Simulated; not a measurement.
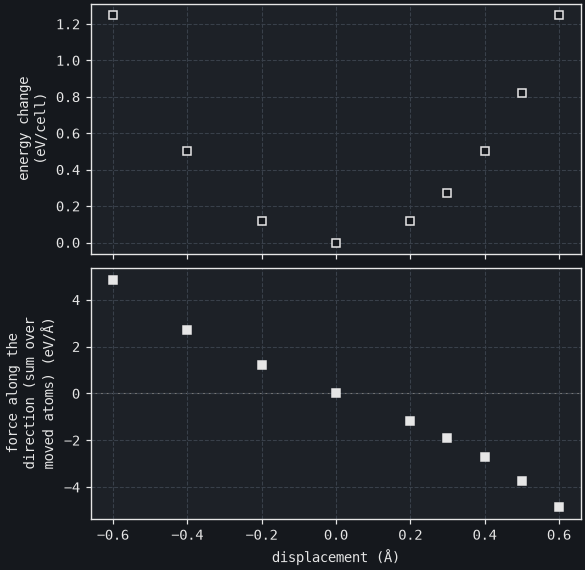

Energy change and force along the direction (sum over moved atoms) against displacement for Al, space group P6_3/mmc (No. 194).

The points at displacement −0.4, 0.2 and 0.6 follow from computed ones by symmetry.

The energy rises on both sides of the starting structure, which is therefore a minimum along this path. The energy change is 1.25 eV/cell at displacement −0.6 Å and 1.25 eV/cell at 0.6 Å; the lowest computed point is at displacement 0.0 Å (0.00 eV/cell), in a single well. The force along the direction (sum over moved atoms) falls from 4.86 eV/Å at displacement −0.6 Å to −4.86 eV/Å at 0.6 Å, and changes sign near 0.0 Å. The harmonic force constant k (E = k x²/2 near the start) is 5.7 eV/Å².

Computed with an electronic-structure code: one atom of a crystal moved along a line, all else fixed, by plane-wave density functional theory with PAW datasets, free energies less that of the undisturbed cell; scalar-relativistic. Level: r2SCAN, no spin polarisation.

wave cutoff 500 eV; k mesh 18×18×6; occupations Gaussian; smearing width 0.15 eV; k shift (0, 0, 0) (mesh steps); start relaxed; moved atom 1; direction (0, 0, 1) (Cartesian unit vector).

The given structure:
```yaml
crystal:
  lattice:
    - [2.82220, 0.00000, 0.00000]
    - [-1.41110, 2.44410, 0.00000]
    - [0.00000, 0.00000, 9.26206]
  atoms:
    - { symbol: Al, position: [0.00000, 0.00000, 0.00000] }
    - { symbol: Al, position: [0.33333, 0.66667, 0.25000] }
    - { symbol: Al, position: [0.00000, 0.00000, 0.50000] }
    - { symbol: Al, position: [0.66667, 0.33333, 0.75000] }
```

Timing: 6 of the runs behind this (r2SCAN single point; inputs of 4 atoms) needed 11 to 36 s of wall time each (median 28 s), on one thread of Arm Neoverse V2. Launch command: `dft run input.yaml --threads 1 --pin off --max-ram 2560MiB --backend cpu --events-out ev --progress --plain --runs-dir out`. The hosts were shared, and the program was a development build.
